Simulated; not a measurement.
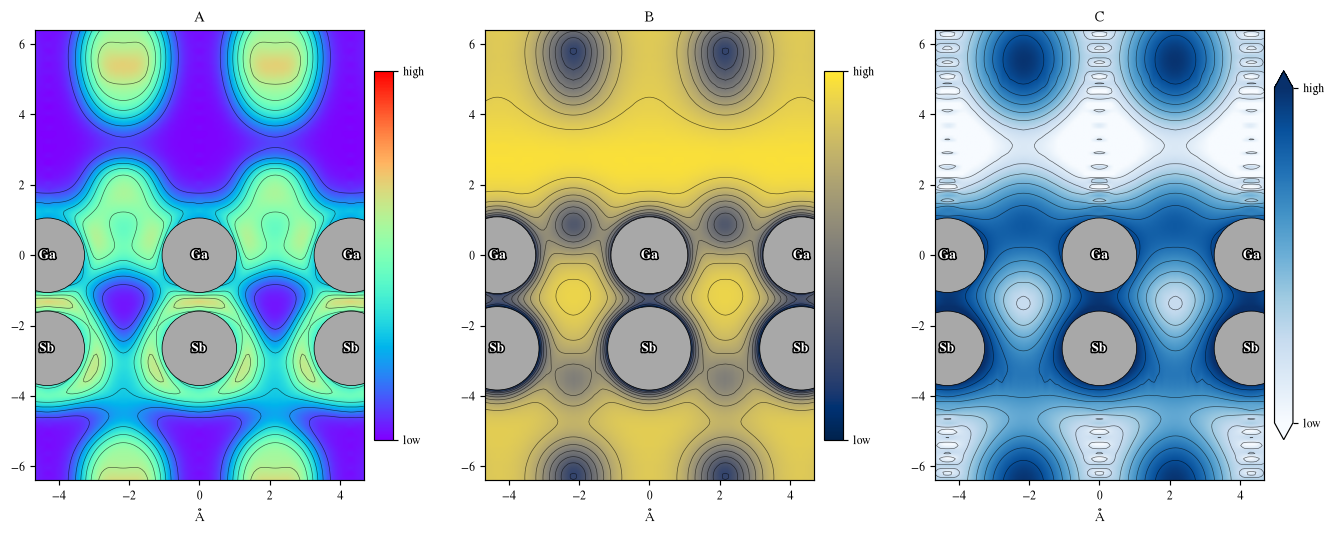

GaSb: 3 fields on the (100) plane of the conventional cell, with unlabelled colour scales. Grey discs cover the atomic cores.

Space group P3m1; not relaxed (largest force 0.6 eV/Å).

The calculation used an electronic-structure code, DFT PBEsol, scalar-relativistic, plane waves, PAW.

```cif
data_structure
_symmetry_space_group_name_H-M 'P 1'
_symmetry_Int_Tables_number 1
_cell_length_a 4.3213
_cell_length_b 4.3213
_cell_length_c 12.0850
_cell_angle_alpha 90.000
_cell_angle_beta 90.000
_cell_angle_gamma 120.000
_cell_volume 195.44
loop_
_atom_site_label
_atom_site_type_symbol
_atom_site_fract_x
_atom_site_fract_y
_atom_site_fract_z
_atom_site_occupancy
Ga1 Ga 0.00000 0.00000 0.69343 1
Ga2 Ga 0.66667 0.33333 0.40147 1
Ga3 Ga 0.33333 0.66667 0.10951 1
Sb1 Sb 0.33333 0.66667 0.76642 1
Sb2 Sb 0.00000 0.00000 0.47446 1
Sb3 Sb 0.66667 0.33333 0.18250 1
```

Which field does each panel show? The fields are: electron localisation function, electrostatic potential energy of an electron and valence pseudo-density.

Panel A: electron localisation function. Panel B: electrostatic potential energy of an electron (low next to the atoms, rising into the space between them). Panel C: valence pseudo-density. From the grid: Ga–Sb (2.65 Å): ρ at the midpoint is about 0.41 e/Å³; the ELF peaks at about 0.70 between the atoms.

The PBEsol single point behind this (6 atoms in its input) needed 69 s on 2 threads of virtual AMD Turin (Zen 5), with a peak memory of 1.3 GiB. Launch command: `dft run input.yaml --threads 2 --pin off --max-ram 5120MiB --backend cpu --events-out ev --progress --plain --runs-dir out`. The host was shared, so the time is rough. The program was a development build.
